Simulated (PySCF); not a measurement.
# Run report: CdTe, G0W0 calculation

The run: G0W0 calculation of CdTe (2 atoms in the cell). Method and program: Kohn-Sham DFT of a periodic cell in Gaussian orbitals, PBE, DZVP-MOLOPT-HYB/GTH-HYB (UZH), G0W0, no spin polarisation (PySCF 2.14.0).

The structure derives from an entry of the Crystallography Open Database.

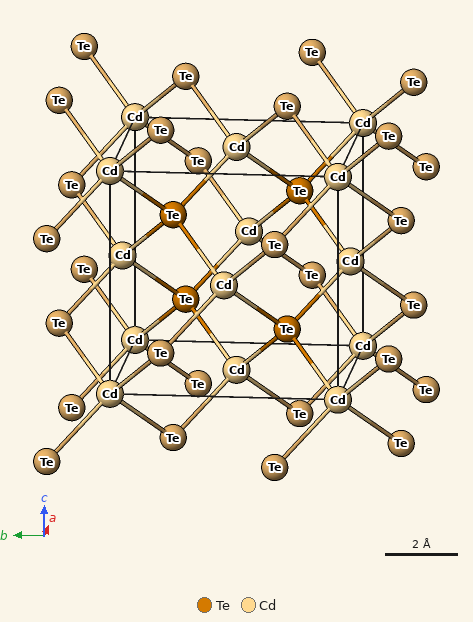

Fig. 1: The input geometry (ball-and-stick view of the cell 4 times as large as that of the calculation, set on its symmetry axes, seen at an oblique angle; neighbours outside the cell are drawn fainter). Near neighbours in the crystal (not all of them lie inside the picture): Te has 4 Cd at 2.78 Å; Cd has 4 Te at 2.78 Å.

### Input
```python
import json
import numpy as np
from pyscf.pbc import gto, scf, dft, df
from pyscf.pbc.tools import pyscf_ase
from ase.io import read

atoms = read('CdTe.cif')
cell = pyscf_ase.cell_from_ase(atoms)
cell.basis = {'Cd': 'DZVP-MOLOPT-HYB-GTH-q12', 'Te': 'DZVP-MOLOPT-HYB-GTH-q6'}
cell.pseudo = {'Cd': 'GTH-HYB-q12', 'Te': 'GTH-HYB-q6'}
cell.ke_cutoff = 75  # hartree
cell.exp_to_discard = 0.02
cell.precision = 1e-08
cell.max_memory = 5880  # MB
cell.verbose = 4
cell.build()

res = {}
kpts = cell.make_kpts([2, 2, 2])
mf = dft.KRKS(cell, kpts, xc='pbe')
mf = mf.rs_density_fit()
mf.with_df._cderi_to_save = 'cderi.h5'
mf.with_df.build(j_only=False)
mf.grids = dft.gen_grid.UniformGrids(cell)
mf.conv_tol = 1e-08
mf.max_cycle = 60

mf.kernel()
res.update(converged=bool(mf.converged), e_tot=mf.e_tot, nelec=cell.nelectron, nao=cell.nao, mesh=list(map(int, cell.mesh)), a=cell.lattice_vectors().tolist(), coords=cell.atom_coords().tolist(),
           mo_energy=[np.real(x).tolist() for x in mf.mo_energy], mo_occ=[np.real(x).tolist() for x in mf.mo_occ])
import h5py
print('fit functions by k pair:', sorted({v['0'].shape[0] for v in h5py.File(mf.with_df._cderi)['j3c'].values()}))
res.update(kpts=cell.get_scaled_kpts(kpts).tolist())
res['parts'] = {k: float(np.real(v)) for k, v in mf.scf_summary.items() if np.isscalar(v)}
json.dump(res, open('results.json', 'w'))
if not mf.converged:
    raise SystemExit('SCF not converged')

print('levels (eV)')
for i, kp in enumerate(res['kpts'][:40]):
    print('k %7.4f %7.4f %7.4f  ' % tuple(kp), ' '.join('%.3f' % (x * 27.211386) for x in res['mo_energy'][i][:14]))

# Mulliken populations
dm, s = np.asarray(mf.make_rdm1()), np.asarray(mf.get_ovlp())
sites = cell.aoslice_by_atom()[:, 2:]
tot = np.einsum('kij,kji->i', dm, s).real / len(kpts)
res['mulliken'] = [cell.atom_charge(i) - tot[a0:a1].sum() for i, (a0, a1) in enumerate(sites)]
print('Mulliken charges', np.round(res['mulliken'], 5))

from pyscf.pbc.gw.krgw_ac import KRGWAC
gw = KRGWAC(mf)
gw.fc = True
orbs = list(range(6, 12))
gw.kernel(orbs=orbs)
res['orbs'] = orbs
res['qp'] = np.asarray(gw.mo_energy).real.tolist()
res['done'] = True
json.dump(res, open('results.json', 'w'))
```

### File CdTe.cif
```
data_CdTe
_cell_length_a 4.53255447
_cell_length_b 4.53255447
_cell_length_c 4.53255447
_cell_angle_alpha 60.00000000
_cell_angle_beta 60.00000000
_cell_angle_gamma 60.00000000
_space_group_name_H-M_alt 'P1'
_space_group_name_Hall 'P 1'
_space_group_IT_number 1
loop_
_space_group_symop_operation_xyz
'x,y,z'
loop_
_atom_site_label
_atom_site_type_symbol
_atom_site_symmetry_multiplicity
_atom_site_Wyckoff_symbol
_atom_site_fract_x
_atom_site_fract_y
_atom_site_fract_z
_atom_site_occupancy
Te1 Te 1 a 0.7500000000 0.7500000000 0.7500000000 1
Cd1 Cd 1 a 0.0000000000 0.0000000000 0.0000000000 1
```

Run as:
```bash
OMP_NUM_THREADS=4 python -u run.py > log
```

### Output
```
Discarded 0 diffused primitive functions, 0 contracted functions

PySCF version 2.14.0

[INPUT] verbose = 4
[INPUT] num. atoms = 2
[INPUT] num. electrons = 18
[INPUT] charge = 0
[INPUT] spin (= nelec alpha-beta = 2S) = 0
[INPUT] symmetry False subgroup None
[INPUT] Mole.unit = angstrom
[INPUT] Symbol           X                Y                Z      unit          X                Y                Z       unit  Magmom
[INPUT]  1 Te     6.798831705000   3.925307315057   2.775611420718 AA   12.847929889460   7.417755780209   5.245145413371 Bohr   0.0
[INPUT]  2 Cd     0.000000000000   0.000000000000   0.000000000000 AA    0.000000000000   0.000000000000   0.000000000000 Bohr   0.0

nuclear repulsion = -38.8319463914623
number of shells = 7
number of NR pGTOs = 116
number of NR cGTOs = 38
basis = {'Cd': 'DZVP-MOLOPT-HYB-GTH-q12', 'Te': 'DZVP-MOLOPT-HYB-GTH-q6'}
ecp = {}
lattice vectors  a1 [8.565286593, 0.000000000, 0.000000000]
                 a2 [4.282643296, 7.417755780, 0.000000000]
                 a3 [4.282643296, 2.472585260, 6.993527218]
dimension = 3
low_dim_ft_type = None
Cell volume = 444.335
exp_to_discard = 0.02
rcut = 28.779090252020747 (nimgs = [5 5 5])
precision = 1e-08
pseudo = {'Cd': 'GTH-HYB-q12', 'Te': 'GTH-HYB-q6'}
ke_cutoff = 75
    = [35 35 35] mesh (42875 PWs)
ETB for Cd: l = 0, exps = 0.14975317983918 * 2^n , n = 0..5
ETB for Cd: l = 1, exps = 0.14975317983918 * 2^n , n = 0..5
ETB for Cd: l = 2, exps = 0.14975317983918 * 2^n , n = 0..5
ETB for Cd: l = 3, exps = 0.14975317983918 * 2^n , n = 0..5
ETB for Cd: l = 4, exps = 0.14975317983918 * 2^n , n = 0..5
ETB for Cd: l = 5, exps = 0.14975317983918 * 2^n , n = 0..5
ETB for Cd: l = 6, exps = 0.14975317983918 * 2^n , n = 0..5
ETB for Te: l = 0, exps = 0.18906019283696 * 2^n , n = 0..4
ETB for Te: l = 1, exps = 0.18906019283696 * 2^n , n = 0..4
ETB for Te: l = 2, exps = 0.18906019283696 * 2^n , n = 0..4
ETB for Te: l = 3, exps = 0.18906019283696 * 2^n , n = 0..4
ETB for Te: l = 4, exps = 0.18906019283696 * 2^n , n = 0..4

WARN: Even tempered Gaussians are generated as DF auxbasis for  Cd Te

Drop primitive fitting functions with exponent < 0.02

******** <class 'pyscf.pbc.df.rsdf.RSGDF'> ********
cell num shells = 7, num cGTOs = 38, num pGTOs = 116
use_bvk = True
precision_R = 1e-10
precision_G = 1e-08
j2c_eig_always = False
omega = 0.3
ke_cutoff = 5.504810651814845
mesh_compact = [11 11 11] (1331 PWs)
auxbasis = {'Cd': [[0, [np.float64(4.79210175485376), 1]], [0, [np.float64(2.39605087742688), 1]], [0, [np.float64(1.19802543871344), 1]], [0, [np.float64(0.59901271935672), 1]], [0, [np.float64(0.29950635967836), 1]], [0, [np.float64(0.14975317983918), 1]], [1, [np.float64(4.79210175485376), 1]], [1, [np.float64(2.39605087742688), 1]], [1, [np.float64(1.19802543871344), 1]], [1, [np.float64(0.59901271935672), 1]], [1, [np.float64(0.29950635967836), 1]], [1, [np.float64(0.14975317983918), 1]], [2, [np.float64(4.79210175485376), 1]], [2, [np.float64(2.39605087742688), 1]], [2, [np.float64(1.19802543871344), 1]], [2, [np.float64(0.59901271935672), 1]], [2, [np.float64(0.29950635967836), 1]], [2, [np.float64(0.14975317983918), 1]], [3, [np.float64(4.79210175485376), 1]], [3, [np.float64(2.39605087742688), 1]], [3, [np.float64(1.19802543871344), 1]], [3, [np.float64(0.59901271935672), 1]], [3, [np.float64(0.29950635967836), 1]], [3, [np.float64(0.14975317983918), 1]], [4, [np.float64(4.79210175485376), 1]], [4, [np.float64(2.39605087742688), 1]], [4, [np.float64(1.19802543871344), 1]], [4, [np.float64(0.59901271935672), 1]], [4, [np.float64(0.29950635967836), 1]], [4, [np.float64(0.14975317983918), 1]], [5, [np.float64(4.79210175485376), 1]], [5, [np.float64(2.39605087742688), 1]], [5, [np.float64(1.19802543871344), 1]], [5, [np.float64(0.59901271935672), 1]], [5, [np.float64(0.29950635967836), 1]], [5, [np.float64(0.14975317983918), 1]], [6, [np.float64(4.79210175485376), 1]], [6, [np.float64(2.39605087742688), 1]], [6, [np.float64(1.19802543871344), 1]], [6, [np.float64(0.59901271935672), 1]], [6, [np.float64(0.29950635967836), 1]], [6, [np.float64(0.14975317983918), 1]]], 'Te': [[0, [np.float64(3.02496308539136), 1]], [0, [np.float64(1.51248154269568), 1]], [0, [np.float64(0.75624077134784), 1]], [0, [np.float64(0.37812038567392), 1]], [0, [np.float64(0.18906019283696), 1]], [1, [np.float64(3.02496308539136), 1]], [1, [np.float64(1.51248154269568), 1]], [1, [np.float64(0.75624077134784), 1]], [1, [np.float64(0.37812038567392), 1]], [1, [np.float64(0.18906019283696), 1]], [2, [np.float64(3.02496308539136), 1]], [2, [np.float64(1.51248154269568), 1]], [2, [np.float64(0.75624077134784), 1]], [2, [np.float64(0.37812038567392), 1]], [2, [np.float64(0.18906019283696), 1]], [3, [np.float64(3.02496308539136), 1]], [3, [np.float64(1.51248154269568), 1]], [3, [np.float64(0.75624077134784), 1]], [3, [np.float64(0.37812038567392), 1]], [3, [np.float64(0.18906019283696), 1]], [4, [np.float64(3.02496308539136), 1]], [4, [np.float64(1.51248154269568), 1]], [4, [np.float64(0.75624077134784), 1]], [4, [np.float64(0.37812038567392), 1]], [4, [np.float64(0.18906019283696), 1]]]}
auxcell precision= 1e-14
auxcell rcut = 28.3276401319552
omega_j2c = 0.4
mesh_j2c = [15 15 15] (3375 PWs)
auxcell num shells = 67, num cGTOs = 419, num pGTOs = 419
exp_to_discard = 0.02
len(kpts) = 8

******** <class 'pyscf.pbc.dft.krks.KRKS'> ********
method = KRKS
initial guess = minao
damping factor = 0
level_shift factor = 0
DIIS = <class 'pyscf.scf.diis.CDIIS'>
diis_start_cycle = 1
diis_space = 8
diis_damp = 0
SCF conv_tol = 1e-08
SCF conv_tol_grad = None
SCF max_cycles = 60
direct_scf = True
direct_scf_tol = 1e-13

******** PBC SCF flags ********
N kpts = 8
Exchange divergence treatment (exxdiv) = ewald
    madelung (= occupied orbital energy shift) = 0.1892515228895321
    Total energy shift due to Ewald probe charge = -1/2 * Nelec*madelung = -1.70326370601
DF object = <pyscf.pbc.df.rsdf.RSGDF object>
XC functionals = pbe
small_rho_cutoff = 0
Uniform grid, mesh = [35 35 35]
Set gradient conv threshold to 0.0001

******** <class 'pyscf.pbc.df.rsdf_builder._RSNucBuilder'> ********
mesh = [13 13 13] (2197 PWs)
ke_cutoff = 9.686088747569038
omega = 0.38582715207538226
exclude_d_aux = False
exclude_dd_block = True
j2c_eig_always = False
has_long_range = True
nelec by numeric integration = 18.00017385924957
init E= -51.4016180531289
  HOMO = 0.234362302419  LUMO = 0.265205569826  gap/eV = 0.83929
nelec by numeric integration = 17.999999999999826
cycle= 1 E= -55.2230441559388  delta_E= -3.82  |g|= 0.855  |ddm|= 8.53
  HOMO = 0.180371987307  LUMO = 0.238096444534  gap/eV = 1.57076
nelec by numeric integration = 17.9999999999998
cycle= 2 E= -55.2291927329365  delta_E= -0.00615  |g|= 0.803  |ddm|= 4.49
  HOMO = 0.208045818648  LUMO = 0.240087429304  gap/eV = 0.87190
nelec by numeric integration = 17.999999999999815
cycle= 3 E= -55.2593993181428  delta_E= -0.0302  |g|= 0.0897  |ddm|= 1.97
  HOMO = 0.211845388885  LUMO = 0.242824780116  gap/eV = 0.84299
nelec by numeric integration = 17.99999999999981
cycle= 4 E= -55.2596870414438  delta_E= -0.000288  |g|= 0.0122  |ddm|= 0.152
  HOMO = 0.211073645671  LUMO = 0.242613434549  gap/eV = 0.85824
nelec by numeric integration = 17.99999999999981
cycle= 5 E= -55.2596968039156  delta_E= -9.76e-06  |g|= 0.000401  |ddm|= 0.0408
  HOMO = 0.211056354498  LUMO = 0.24258542518  gap/eV = 0.85795
nelec by numeric integration = 17.999999999999815
cycle= 6 E= -55.2596968138397  delta_E= -9.92e-09  |g|= 4.81e-06  |ddm|= 0.000873
  HOMO = 0.211056811788  LUMO = 0.242586030461  gap/eV = 0.85795
nelec by numeric integration = 17.999999999999808
Extra cycle  E= -55.2596968138408  delta_E= -1.12e-12  |g|= 3.48e-06  |ddm|= 1.45e-05
converged SCF energy = -55.2596968138408
fit functions by k pair: [419]
levels (eV)
k  0.0000  0.0000  0.0000   -5.425 -3.784 -3.784 -3.784 -3.575 -3.575 5.743 5.743 5.743 6.601 10.470 10.470 10.470 16.205
k  0.0000  0.0000  0.5000   -5.184 -3.732 -3.732 -3.564 -3.564 -2.978 1.124 4.937 4.937 7.640 11.200 11.200 13.590 17.848
k  0.0000  0.5000  0.0000   -5.184 -3.732 -3.732 -3.564 -3.564 -2.978 1.124 4.937 4.937 7.640 11.200 11.200 13.590 17.848
k  0.0000  0.5000  0.5000   -5.128 -3.652 -3.648 -3.648 -3.542 -2.745 1.241 3.793 3.793 8.167 8.815 15.646 15.646 16.635
k  0.5000 -0.0000  0.0000   -5.184 -3.732 -3.732 -3.564 -3.564 -2.978 1.124 4.937 4.937 7.640 11.200 11.200 13.590 17.848
k  0.5000 -0.0000  0.5000   -5.128 -3.652 -3.648 -3.648 -3.542 -2.745 1.241 3.793 3.793 8.167 8.815 15.646 15.646 16.635
k  0.5000  0.5000 -0.0000   -5.128 -3.652 -3.648 -3.648 -3.542 -2.745 1.241 3.793 3.793 8.167 8.815 15.646 15.646 16.635
k  0.5000  0.5000  0.5000   -5.184 -3.732 -3.732 -3.564 -3.564 -2.978 1.124 4.937 4.937 7.640 11.200 11.200 13.590 17.848
Mulliken charges [ 0.00575 -0.00575]

******** <class 'pyscf.pbc.gw.krgw_ac.KRGWAC'> ********
method = KRGWAC
GW nocc = 9, nvir = 29, nkpts = 8
orbital list = [6, 7, 8, 9, 10, 11]
off-diagonal self-energy = False
GW density matrix = False
density-fitting for exchange = False
outcore for self-energy= False
finite size corrections = True
grids for finite size corrections = False
broadening parameter = 5.000e-03
number of grids = 100
analytic continuation method = pade
imaginary frequency cutoff = 5.0
Pade points = 18
Pade step ratio = 0.667
use perturbative linearized QP eqn = False
QPE max iter = 100
QPE tolerance = 1.0e-06

WARN: GW QP energies may not be sorted from min to max
```

### Results in brief

| quantity | value |
| --- | --- |
| outcome | converged |
| space group (tolerance 0.01 Å) | F-43m (216) |
| electrons treated | 18 |
| free energy | −1503.6930 eV |
| total energy | −1503.6930 eV |
| quasiparticle gap | 0.93 eV |
| Fermi energy of the self-consistent step | 5.743 eV |
| gap on the k-point mesh | 0.86 eV |
| hardware | 4 threads of Intel Xeon @ 2.90GHz (Ice Lake), 192 GiB of memory available, shared host |
| wall time | 8 min (CPU time 18 min) |
| peak memory | 1 GiB |

### Remarks

Notes on the run: Even tempered Gaussians are generated as DF auxbasis for  Cd Te; GW QP energies may not be sorted from min to max. Points of doubt noted for this run: coarse mesh; small mesh and basis. The k-point mesh may be coarse for a cell of this size, so the results may not be converged.
